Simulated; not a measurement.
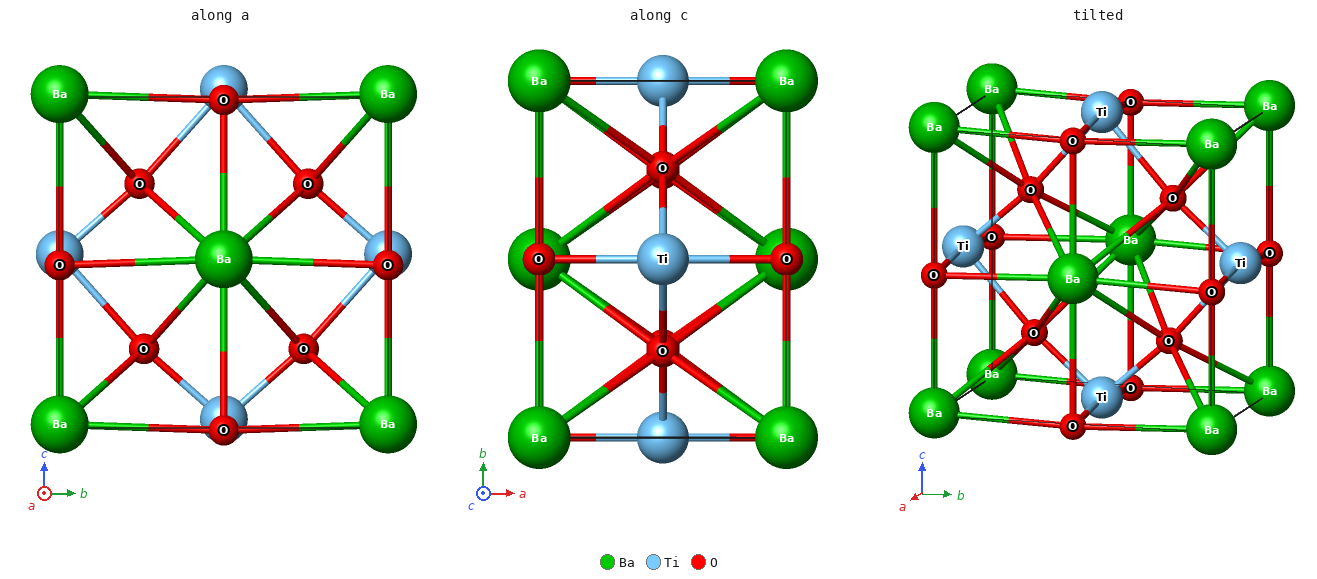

The image is a ball-and-stick drawing of a crystal, viewed along the a axis, along the c axis and slightly off an axis. The box is the conventional unit cell; atoms on or close to its faces, edges and corners are drawn wherever they repeat. Cell: a = 3.963 Å, b = 5.715 Å, c = 5.748 Å, α = 90.00°, β = 90.00°, γ = 90.00°.

In words:

- The stoichiometry is BaTiO3.
- Space group Amm2 (No. 38), lattice base-centred orthorhombic.
- With Z = 2, the cell contains 2 Ba, 2 Ti, 6 O.
- The Ba atoms are each bonded to twelve O in a distorted cuboctahedral arrangement at about 2.8 to 3.0 Å. The neighbours of Ti are six O in a distorted octahedral arrangement at about 1.9 to 2.2 Å. The O atoms are each bonded to four Ba and two Ti in a distorted octahedral arrangement (about 2.8 to 3.0 Å to Ba, 1.9 to 2.2 Å to Ti).
- The bonds build a three-dimensional framework.

Starting structure: a structure as deposited in the Crystallography Open Database. The geometry was optimised with DFT, r2SCAN, plane waves, PAW.

The r2SCAN relaxation behind this (5 atoms in its input) took 42 s (wall time) on 2 threads of AMD EPYC 7R13 (Zen 3), with a peak memory of 0.7 GiB. Command: `dft run input.yaml --threads 2 --pin off --max-ram 20275MiB --backend cpu --events-out ev --progress --plain --runs-dir out`. The host was shared, and the program was a development build.
